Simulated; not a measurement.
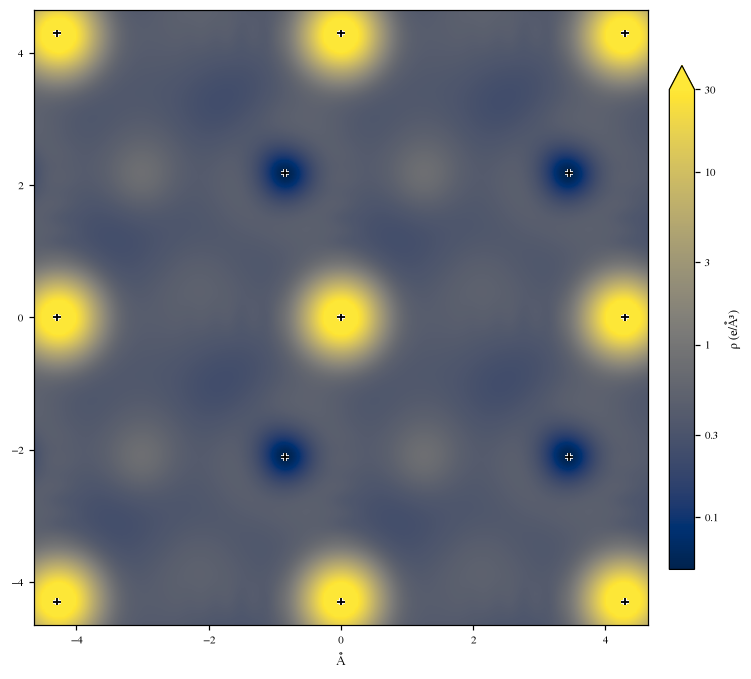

The valence charge density (pseudo) on a plane through atoms (crosses mark nuclei in the plane).

Level of theory: DFT PBEsol, scalar-relativistic, plane waves, PAW.

Candidates:
A. InAs (slab), a = 4.30 Å, b = 4.30 Å, c = 24.91 Å, α = 90.00°, β = 90.00°, γ = 120.00°. Relaxed with some atoms or directions held in place (force components of up to 0.6 eV/Å remain).
B. CoSi, a = 4.30 Å, b = 4.30 Å, c = 4.30 Å, α = 90.00°, β = 90.00°, γ = 90.00°. Space group P2₁3; changed on purpose from its base cell (volume × 0.94, shape and atoms relaxed); computed pressure about 17 GPa in this cell; computed without spin polarisation.
C. SiGe, a = 6.76 Å, b = 3.90 Å, c = 13.01 Å, α = 90.00°, β = 97.47°, γ = 90.00°. Space group Cm; a cell that goes back to a database of computed crystals (as listed there, or changed since), not necessarily the ambient phase; not relaxed (largest force 1.2 eV/Å).

### Which candidate gave the map?

Candidate B: CoSi on the (100) plane of the conventional cell, which holds Co and Si. Co–Si (2.27 Å): ρ at the midpoint is about 0.52 e/Å³. Co–Si (2.34 Å): ρ is about 0.47 e/Å³ halfway.

Wall-clock times: PBEsol relaxation (2 runs, 6 to 8 atoms), 38 to 42 s each on 2 to 4 threads; PBEsol single point (8 atoms), 40 s on 2 threads. They ran on various Arm Neoverse and Intel Xeon processors. Each time covers all that its run computed. The hosts were shared with other jobs. The program was a development build.
